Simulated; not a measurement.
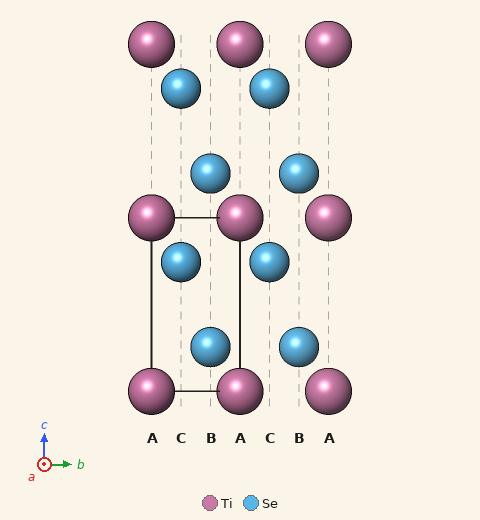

Projection along an edge of the hexagonal mesh, stacking direction c upwards. The dashed lines mark the three columns A (0, 0), B (1/3, 2/3) and C (2/3, 1/3). The sequence starts with the first layer at or above the cell's origin.

System TiSe₂ (space group P-3m1, No. 164); source of the atomic positions: a calculation's input that goes back to an entry of the Crystallography Open Database (an earlier step may have relaxed or displaced it).

> Give the sequence of layers in one repeat, with element and column.

Ti(A) – Se(B) – Se(C) (three layers in 6.00 Å).

> How are the Se layers alone stacked?

Se layers alone: BC, the hexagonal close-packed type.

> Which positions between or in the Se layers do the other atoms fill?

Ti: one octahedral site in each hexagonal cell. One of the two gaps between Se layers is empty, 2.94 Å wide.

> What short polytype symbol fits?

Polytype symbol 1T, the symbol of a layered MX2 polytype (number of slabs in the repeat and lattice).

The calculation behind this (3 atoms in its input) took 68 s of wall time on one thread (processor not recorded). The program was a development build.
